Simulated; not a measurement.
# Energy of BN along a strain of the cell

System: BN (Cc, 4 atoms in the cell).
Method: DFT r2SCAN, scalar-relativistic, plane waves, PAW, no spin polarisation.

The 8 runs differ only in the geometry, by a strain of the cell at fixed fractional positions. Against run 5, the strain is εxx = −0.01 η, εxz = η and εzz = −0.01 η. The structure derives from a Materials Project entry.

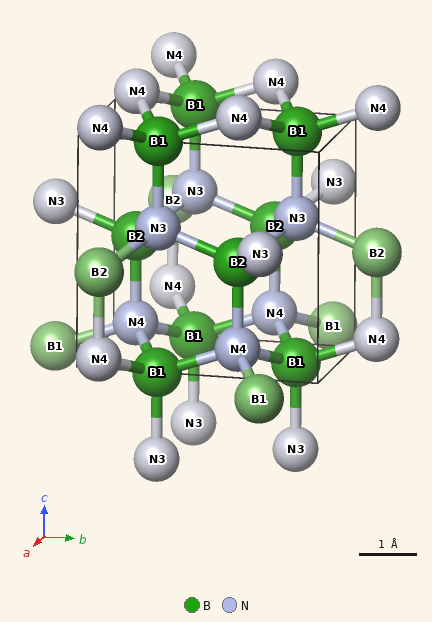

Figure 1. The structure of run 5 (ball-and-stick view of the cell 2 times as large as that of the calculation, set on its symmetry axes, seen slightly off an axis; neighbours outside the cell are drawn fainter; atoms are numbered from 1 in the order of the input).

## Input of run 5
```yaml
crystal:
  lattice:
    - [2.5439665232, 0.0, 0.0286196234]
    - [-1.2719832616, 2.2031396355, -0.0143098117]
    - [0.0473371305, 0.0, 4.2077449317]
  atoms:
    - { symbol: B, position: [0.6666666667, 0.3333333333, 0.9997995909] }
    - { symbol: B, position: [0.3333333333, 0.6666666667, 0.4997995909] }
    - { symbol: "N", position: [0.6666666667, 0.3333333333, 0.6252004091] }
    - { symbol: "N", position: [0.3333333333, 0.6666666667, 0.1252004091] }
basis:
  ecutwfc: 500
kpoints:
  mp_grid: { grid: [12, 12, 6] }
hamiltonian:
  xc: r2scan
scf:
  occupations: { method: gaussian, width: 0.05 }
output:
  forces: true
  stress: true
  eigenvalues: true
```

Command:
```bash
dft run input.yaml --threads 1 --pin off --max-ram 2560MiB --backend cpu --events-out ev --progress --plain --runs-dir out
```

Lattice vectors (Å) and fractional positions of run 5:
```
   2.543967    0.000000    0.028620
  -1.271983    2.203140   -0.014310
   0.047337    0.000000    4.207745
B   0.666667  0.333333  0.999800
B   0.333333  0.666667  0.499800
N   0.666667  0.333333  0.625200
N   0.333333  0.666667  0.125200
```

Run 4 differs from it as follows:
```diff
-    - [2.5439665232, 0.0, 0.0286196234]
-    - [-1.2719832616, 2.2031396355, -0.0143098117]
-    - [0.0473371305, 0.0, 4.2077449317]
+    - [2.5439665232, 0.0, 0.0190797489]
+    - [-1.2719832616, 2.2031396355, -0.0095398745]
+    - [0.031558087, 0.0, 4.2077449317]
```

## Results, with one run withheld

| run | strain parameter η (%) | free energy per atom, from the lowest run given (meV) | pressure (GPa) | gap on the mesh (eV) |
| --- | --- | --- | --- | --- |
| 1 | −4.1255 | 22.98 | 0.73 | 5.64 |
| 2 | −2.6253 | 5.47 | 0.18 | 5.71 |
| 3 | −0.7501 | 0.00 | 0.01 | 5.75 |
| 4 | −0.3750 | ? | ? | ? |
| 5 | 0.0000 | 2.92 | 0.10 | 5.73 |
| 6 | 0.7501 | 8.75 | 0.29 | 5.70 |
| 7 | 1.1251 | 12.76 | 0.41 | 5.68 |
| 8 | 1.5002 | 17.51 | 0.56 | 5.66 |

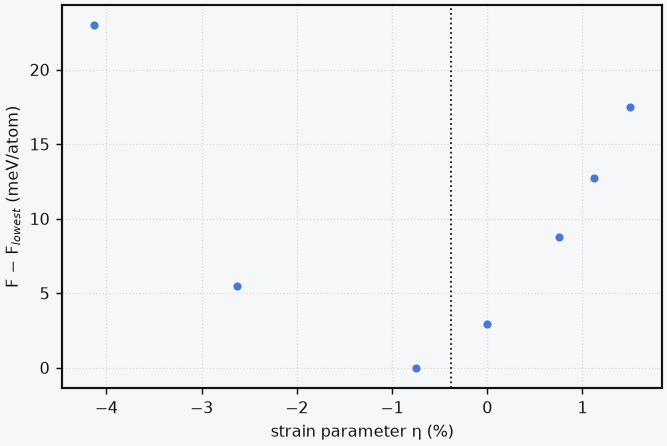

Figure 2. Free energy per atom of the runs given; the dotted line marks run 4.

Estimate the energy of run 4 from the others.

A cubic polynomial in the coordinate, fitted to the 7 runs given, misses them by under 0.01 meV per atom. With x = η + 0.5894, it reads F = 0.3787 + 2.7779 x + 2.5931 x² + 1.5668e-05 x³ (meV per atom). At run 4 it gives 1.09 meV per atom, and the run itself gives 1.09. The fit has its minimum at η = −1.1250 %. The gap on the mesh lies between 5.64 eV (run 1) and 5.75 eV (run 3); run 4 has 5.74 eV. These are gaps of this functional on this mesh, which can miss the band edges; they aren't the measured gap.

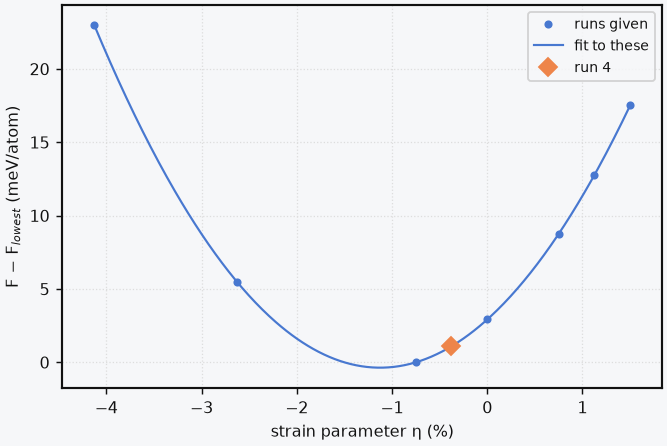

Figure 3. The fit and the withheld run.

## Output, shortened to warnings, some set-up lines, iterations and results (run 4)
```
Basis set: ecut = 500 eV, 591 PW (Γ), exchange–correlation on 80×80×128 points (64 copies of the dense FFT grid, shifted against one another)
Symmetry: 2 space group operations
k-points: 242 of 864 (time reversal used)
Initial density: superposition of atomic densities (neutral atoms: chi_scale 0, normalization atom), corrected by the library's trained network
[...]
SCF iter   1: F=—  HF=-1087.741543 eV  |F-HF|=—  |Δ(HF+E_count)|=         —  Δρ=1.03e-2  dr2=1.63e-2  dr2_τ=6.48e-1  ethr=1.77e-3  ⟨swp⟩=6.2  Hψ=17842  notcnv=0
SCF iter   2: F=—  HF=-1087.929930 eV  |F-HF|=—  |Δ(HF+E_count)|=   1.88e-1  Δρ=6.41e-3  dr2=3.88e-3  dr2_τ=2.44e-4  ethr=1.02e-4  ⟨swp⟩=2.3  Hψ=7845  notcnv=0
SCF iter   3: F=—  HF=-1087.930327 eV  |F-HF|=—  |Δ(HF+E_count)|=   3.97e-4  Δρ=4.32e-4  dr2=2.04e-5  dr2_τ=3.74e-5  ethr=2.43e-5  ⟨swp⟩=2.8  Hψ=5217  notcnv=0
SCF iter   4: F=—  HF=-1087.930346 eV  |F-HF|=—  |Δ(HF+E_count)|=   1.89e-5  Δρ=9.88e-5  dr2=7.76e-7  dr2_τ=9.37e-8  ethr=1.27e-7  ⟨swp⟩=2.8  Hψ=4871  notcnv=0
SCF iter   5: F=-1087.930347 eV  HF=-1087.930347 eV  |F-HF|=2.97e-8  |Δ(HF+E_count)|=   6.20e-7  Δρ=2.01e-5  dr2=6.67e-8  dr2_τ=4.98e-9  ethr=4.85e-9  ⟨swp⟩=2.8  Hψ=5306  …
SCF iter   6: F=-1087.930347 eV  HF=-1087.930347 eV  |F-HF|=5.10e-9  |Δ(HF+E_count)|=   3.59e-9  Δρ=9.17e-6  dr2=1.37e-8  dr2_τ=9.57e-10  ethr=4.17e-10  ⟨swp⟩=2.0  Hψ=10683  …
SCF 1 converged in 6 iterations: F = -1087.930347 eV  dr2 = 1.37e-8
SCF converged after 6 iterations
Free energy (F): -1087.930347 eV
Harris-Foulkes:  -1087.930347 eV  (|F-HF|=5.10e-9)
Internal energy: -1087.930347 eV  (E = F + TS)
E sigma→0 (E₀):  -1087.930347 eV
Fermi energy:    14.083527 eV
--- Per-component energies (eV) ---
  E_band       = 44.246640
  E_kinetic    = 372.209120
  E_local      = -351.967349  (includes V_loc(G=0)·N_el)
  E_nonlocal   = 111.779377
  E_hartree    = 100.082573
  E_xc         = -184.708904
  E_vxc        = -255.650190  (∫ρ·V_xc dr)
  E_paw        = -418.942561  (= ΣΔE_a)
  E_vpaw       = -46.291673  (= ΣTr[D̂ρ^β])
  E_aug_tail   = 0.000041  (compensation charges beyond the density's cutoff)
  E_vtau       = 14.000650  (kinetic-family band-sum trace: ∫τ·v_τ [+ j·A + Jᵃ·Aᵃ] dr)
  E_ewald      = -716.286629
  E_core_change = -0.096013  (= ΣΔE_core)
  E_smearing   = -0.000000  (= −TS)
  E_closure    = 0.000000  (closes the sum)
  Σ components = -1087.930347   (vs F -1087.930347, Δ=0.00e0)
--- Forces (eV/Å), atoms counted from 1 ---
  atom   1  B      0.03065630    -0.00296251    -0.00144140
  atom   2  B      0.03065630     0.00296251    -0.00144140
  atom   3  N     -0.03065583    -0.00534444     0.00142373
  atom   4  N     -0.03065583     0.00534444     0.00142373
  max |Σ_I F_I| component: 3.53e-5 eV/Å
--- Stress (GPa, compression-positive) ---
        0.033179      -0.000000      -5.285469
       -0.000000       0.036602       0.000000
       -5.285469       0.000000       0.071820
  P = ⅓ Tr σ = 0.0472 GPa (0.472 kbar)
```

Timing: 8 timed runs behind this (r2SCAN single point; inputs of 4 atoms) took 13 to 15 s of wall time each (median 13 s), on one thread of Arm Neoverse V2. The hosts were shared, and the program was a development build.
